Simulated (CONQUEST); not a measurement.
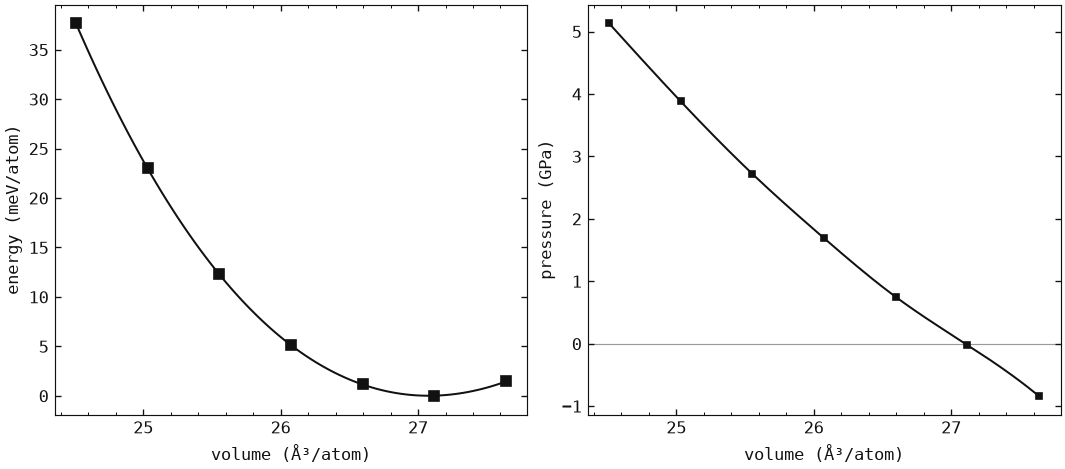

The figure shows the energy and pressure against volume for MnBr₂, space group P-3m1 (No. 164).

Cell as given: a = 3.820 Å, b = 6.190 Å, c = 6.616 Å, α = 90.00°, β = 90.00°, γ = 90.00°; 6 atoms.

Computed with CONQUEST 1.3: DFT in numerical atomic orbitals with pseudopotentials, collinear spins; energies at scaled volumes of the given cell, shape and fractions fixed, counted from the fit's minimum, third-order Birch-Murnaghan fit. Level: PBE, collinear spin.

k mesh 7×5×4; occupations Fermi–Dirac; smearing width 0.05 eV; potentials PseudoDojo NC PBE; program settings basis DZP, grid points 40,72,72.

> What equilibrium volume and bulk modulus follow from the curve?

A third-order Birch–Murnaghan fit gives V0 = 27.08 Å³/atom, B0 = 41.1 GPa and B′ = 4.6.

> What does the pressure do across the range?

It falls from 5.13 GPa at volume 24.51 Å³/atom to −0.84 GPa at 27.64 Å³/atom, and changes sign near 27.10 Å³/atom.

Limits of the calculation: shape and atomic fractions are frozen while scaling, which makes layered, chain and framework solids too stiff.

The computed values:

```tsv
volume (Å³/atom)	energy (meV/atom)	pressure (GPa)
24.51	37.66	5.13
25.03	23.00	3.88
25.55	12.27	2.72
26.08	5.10	1.69
26.60	1.19	0.75
27.12	-0.04	-0.02
27.64	1.45	-0.84
```

The PBE equation of state behind this took 9 min (wall time) on one thread of Intel Xeon 6975P-C (Granite Rapids). The host was shared, so the time is rough.
